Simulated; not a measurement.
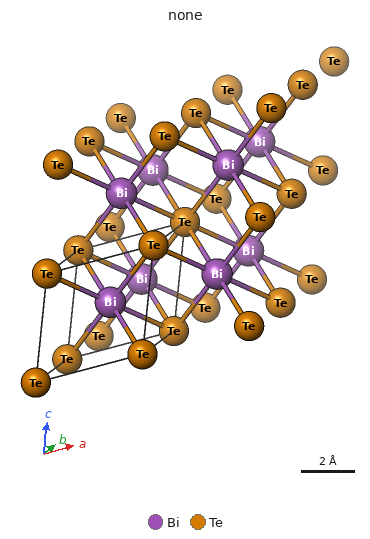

Solid BiTe (set up in R-3m), relaxed (cell and atoms) with several dispersion corrections. The picture shows the result with none. Style: ball-and-stick. Shown: the cell of the calculation, repeated 2 × 2 × 2 with one cell outlined, slightly off an axis.

Computed with an electronic-structure code: PBEsol, built-in PAW. Settings: plane-wave cutoff 420 eV; k-point mesh 7 × 7 × 7; occupations fermi-dirac; smearing width 0.05 eV; no spin polarisation; cell and atoms relaxed; force threshold 0.01 eV/Å.

```csv
dispersion correction,volume (Å³/atom),a (Å)
none,31.957,4.229
D4,30.864,4.146
D3(BJ),30.124,4.095
D3(BJ)-ATM,?,?
```

> Fill in the missing row.

With D3(BJ)-ATM the volume falls between D3(BJ) (30.124) and D4 (30.864). The calculation gives 30.304 Å³/atom (a = 4.107 Å). In order of volume: D3(BJ) < D3(BJ)-ATM < D4 < none; the spread is 6.1 %.

Whether another phase lies lower wasn't checked.

Run times: 4 timed runs behind this (inputs of 2 atoms) took 12 to 14 s of wall time each, on 2 threads of Arm Neoverse V2. Of these: PBEsol+D3(BJ) cell relaxation, 12 s; PBEsol+D4 cell relaxation, 14 s. Each time covers all that its run computed. The hosts were shared with other jobs. The program was a development build.
